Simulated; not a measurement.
System: YPt₂, space group Fd-3m (No. 227).

Structure:
```cif
data_structure
_symmetry_space_group_name_H-M 'P 1'
_symmetry_Int_Tables_number 1
_cell_length_a 5.4414
_cell_length_b 5.4414
_cell_length_c 5.4414
_cell_angle_alpha 60.000
_cell_angle_beta 60.000
_cell_angle_gamma 60.000
_cell_volume 113.92
loop_
_atom_site_label
_atom_site_type_symbol
_atom_site_fract_x
_atom_site_fract_y
_atom_site_fract_z
_atom_site_occupancy
Y1 Y 0.50000 0.50000 0.50000 1
Y2 Y 0.75000 0.75000 0.75000 1
Pt1 Pt 0.12500 0.12500 0.12500 1
Pt2 Pt 0.62500 0.12500 0.12500 1
Pt3 Pt 0.12500 0.12500 0.62500 1
Pt4 Pt 0.12500 0.62500 0.12500 1
```

One of the inputs:
```
crystal:
  lattice:
    - [0.0, 3.8087627422, 3.8087627422]
    - [3.8087627422, 0.0, 3.8087627422]
    - [3.8087627422, 3.8087627422, 0.0]
  atoms:
    - { symbol: "Y", position: [0.5, 0.5, 0.5] }
    - { symbol: "Y", position: [0.75, 0.75, 0.75] }
    - { symbol: Pt, position: [0.125, 0.125, 0.125] }
    - { symbol: Pt, position: [0.625, 0.125, 0.125] }
    - { symbol: Pt, position: [0.125, 0.125, 0.625] }
    - { symbol: Pt, position: [0.125, 0.625, 0.125] }
basis:
  ecutwfc: 420
kpoints:
  mp_grid: { grid: [8, 8, 8] }
hamiltonian:
  xc: pbe
scf:
  occupations: { method: gaussian, width: 0.1 }
output:
  forces: true
  stress: true
  eigenvalues: true
  write_density: true
  write_potential: true
  elf: true
  volumetric_format: npy
```

Run as:
```bash
dft run input.yaml --threads 1 --pin off --max-ram 2560MiB --backend cpu --events-out ev --progress --plain --runs-dir out
```

How it was computed, with an electronic-structure code: third-order Birch-Murnaghan fit to density functional energies at scaled volumes of the given relaxed cell, shape and atoms relaxed at each volume (as far as symmetry leaves them free); energies count from the fitted minimum; plane waves with PAW datasets, Γ-centred k mesh. Level: PBE, no spin polarisation.

wave cutoff 420 eV; k mesh 8×8×8; occupations Gaussian; smearing width 0.1 eV.

Predict the energy above the minimum and pressure against volume. The volume takes the values 16.709, 17.278, 17.848, 18.417, 18.987, 19.557, 20.126, 20.886 Å³/atom.

A third-order Birch–Murnaghan fit gives V0 = 18.98 Å³/atom, B0 = 163 GPa and B′ = 4.9. The energy above the minimum is 177.8 meV/atom at volume 16.709 Å³/atom and 80.1 meV/atom at 20.886 Å³/atom; the lowest computed point is at volume 18.987 Å³/atom (0.0 meV/atom). The pressure falls from 28.38 GPa at volume 16.709 Å³/atom to −12.25 GPa at 20.886 Å³/atom, and changes sign near 18.98 Å³/atom. The solid is metallic at every point.

| volume (Å³/atom) | energy above the minimum (meV/atom) | pressure (GPa) |
| --- | --- | --- |
| 16.709 | 177.8 | 28.38 |
| 17.278 | 93.5 | 19.29 |
| 17.848 | 38.9 | 11.68 |
| 18.417 | 9.1 | 5.31 |
| 18.987 | 0.0 | −0.03 |
| 19.557 | 8.3 | −4.49 |
| 20.126 | 31.1 | −8.22 |
| 20.886 | 80.1 | −12.25 |

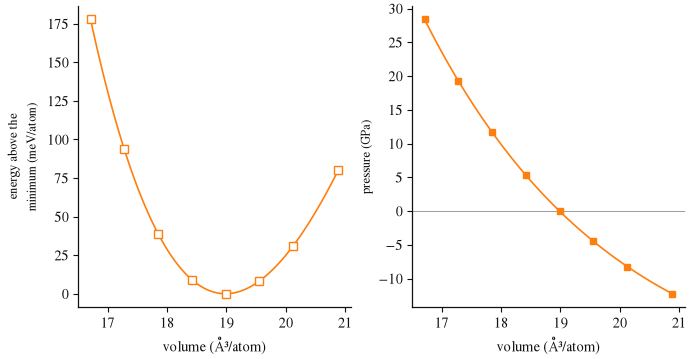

Wall-clock times with 6 atoms in the input, where recorded: PBE single point (7 runs), 5.7 to 9.9 s each; PBE cell relaxation, 39 s. They ran on one thread of Intel Xeon Platinum 8488C (Sapphire Rapids). Each time covers all that its run computed. The hosts were shared, and the program was a development build.
